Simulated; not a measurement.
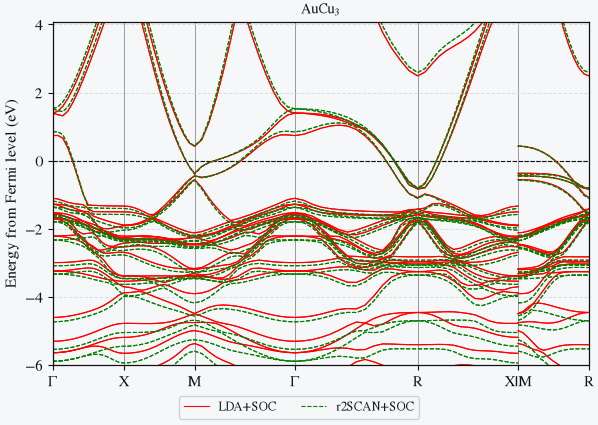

Band structures of AuCu3, space group Pm-3m (No. 221), 4 atoms in the cell (cubic a = 3.740 Å), by two methods on the same cell. Each is counted from its own Fermi level.

> How do the methods compare?

Both give a metal. Levels within 1 eV of the Fermi level differ by 0.03 eV on average and by 0.11 eV at most (at Γ). Filled levels 1 to 5 eV under it lie 0.10 eV higher on average in LDA+SOC than in r2SCAN+SOC.

Settings. LDA+SOC: built-in PAW, spin-orbit coupling, no magnetisation, 5×5×5 k mesh, 420 eV cutoff, Fermi-Dirac smearing of 0.05 eV. r2SCAN+SOC: built-in PAW, spin-orbit coupling, no magnetisation, 5×5×5 k mesh, 500 eV cutoff, Fermi-Dirac smearing of 0.05 eV.

The cell is at −1 GPa in r2SCAN+SOC and −10 GPa in LDA+SOC. The PAW data sets were made with another functional. The k mesh is thin for a metal, so its Fermi level is uncertain by some hundredths of an eV.

Wall-clock times with 4 atoms in the input: LDA band structure with spin-orbit coupling, 51 s on 2 threads of Arm Neoverse V2; r2SCAN band structure with spin-orbit coupling, 2.6 min on one thread of Intel Xeon at 2.3 GHz. This isn't a like-for-like benchmark. The hosts were shared, and the program was a development build.
